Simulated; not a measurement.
**Run report: InHO2, molecular dynamics (part 4 of 4)**

The same run, continued: InHO2 (16 atoms in the cell); DFT PBE, scalar-relativistic, plane waves, PAW, no spin polarisation; cutoff 420 eV, 2×2×2 k-mesh, Fermi–Dirac smearing of 0.0388 eV. The structure derives from an entry of the Crystallography Open Database. Some settings of this run were made unusual or wrong on purpose.

Geometry of the input (Å; fractional positions):
```
-3.2809  4.5751  0.0000
-3.2809  -4.5751  0.0000
3.2809  0.0000  5.2775
In 0.8678  0.1322  0.0000
In 0.3678  0.6322  0.0000
In 0.6322  0.3678  0.5000
In 0.1322  0.8678  0.5000
H  0.1335  0.3465  0.4800
H  0.6335  0.8465  0.4800
H  0.8465  0.6335  0.9800
H  0.3465  0.1335  0.9800
O  0.1730  0.1910  0.3640
O  0.6730  0.6910  0.3640
O  0.6910  0.6730  0.8640
O  0.1910  0.1730  0.8640
O  0.0800  0.5580  0.6380
O  0.5800  0.0580  0.6380
O  0.5580  0.0800  0.1380
O  0.0580  0.5800  0.1380
```

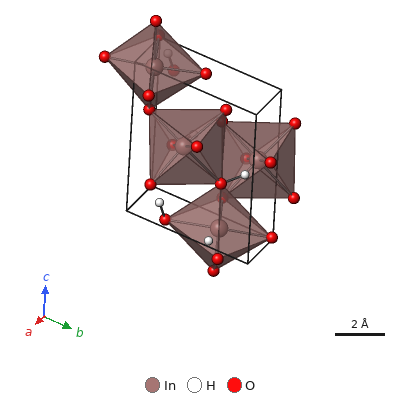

**Figure 1.** The geometry at step 30 of the log (polyhedral view of the cell of the calculation, seen slightly off an axis; polyhedra are completed across the faces of the cell).

**Trajectory as extended XYZ, continued**
```
16
Lattice="-3.2809 4.5751 0.0000 -3.2809 -4.5751 0.0000 3.2809 0.0000 5.2775" Properties=species:S:1:pos:R:3:forces:R:3 step=29 time_fs=58.0 energy=-26995.73857 temperature=185.2 pressure_GPa=5.91
In   -3.2907    3.3258   -0.0543    0.1380   0.2361   0.0004
In   -3.3759   -1.0911    0.0516   -0.0615  -0.5133  -1.2875
In   -1.6339    1.2485    2.6433    0.1374  -0.6222   1.0167
In   -1.5440   -3.4740    2.6286   -0.4594   0.9215   0.5207
H     0.0281   -0.9492    2.5690   -0.1317   0.5311  -0.2905
H    -3.3203   -1.0792    2.5583    0.8705   0.1098   0.0261
H    -1.9151    1.2872    5.4580    0.9319   0.0355  -0.4050
H     1.6794    0.9463    5.2467   -0.0050  -0.2096  -0.7497
O     0.0317   -0.0426    1.9404   -0.1154  -1.3926   0.2034
O    -3.1682   -0.1411    1.9163   -0.7637  -0.4587   0.8593
O    -1.7429    0.0771    4.6444    0.2244   0.5532  -0.4901
O     1.7102    0.0822    4.5337   -0.6049   0.5017   1.1248
O     0.0102   -2.1381    3.3911   -0.1301   0.0330  -0.2024
O     0.0280    2.3468    3.3039    0.0501   0.7237  -0.1083
O    -1.7287    2.1417    0.7256    0.6568  -0.3453  -0.1917
O    -1.6728   -2.4044    0.7302   -0.7374  -0.1040  -0.0263
16
Lattice="-3.2809 4.5751 0.0000 -3.2809 -4.5751 0.0000 3.2809 0.0000 5.2775" Properties=species:S:1:pos:R:3:forces:R:3 step=30 time_fs=60.0 energy=-26995.69271 temperature=164.1 pressure_GPa=5.85
In   -3.2900    3.3256   -0.0559    0.0065   0.2154   0.0968
In   -3.3764   -1.0911    0.0500   -0.1455  -0.3357  -1.1963
In   -1.6308    1.2495    2.6437    0.0632  -0.7464   1.0003
In   -1.5439   -3.4754    2.6288   -0.4444   0.8487   0.4542
H     0.0468   -0.9526    2.5739   -0.2542   0.6466  -0.3817
H    -3.3050   -1.0804    2.5756    0.7880   0.0825  -0.0538
H    -1.9360    1.3208    5.4250    1.0026  -0.0916  -0.1184
H     1.6753    0.9612    5.2481    0.0246  -0.3082  -0.7395
O     0.0305   -0.0315    1.9419   -0.0209  -1.6587   0.3125
O    -3.1601   -0.1446    1.9259   -0.7962  -0.4535   0.7418
O    -1.7655    0.0711    4.6398    0.5134   0.6543  -0.5190
O     1.7156    0.0830    4.5358   -0.7354   0.6498   1.1666
O     0.0100   -2.1442    3.3857   -0.1211   0.2032  -0.1423
O     0.0194    2.3433    3.3058    0.1997   0.7735  -0.0343
O    -1.7323    2.1480    0.7354    0.6911  -0.3950  -0.3464
O    -1.6748   -2.4027    0.7345   -0.7714  -0.0849  -0.2404
```

Time and hardware: the PBE dynamics run behind this (16 atoms in its input) took 59 s on 4 threads (processor not recorded). The command was `dft run input.yaml --threads 4 --pin off --max-ram 5120MiB --backend cpu --events-out ev --progress --plain --runs-dir out`. The program was a development build.
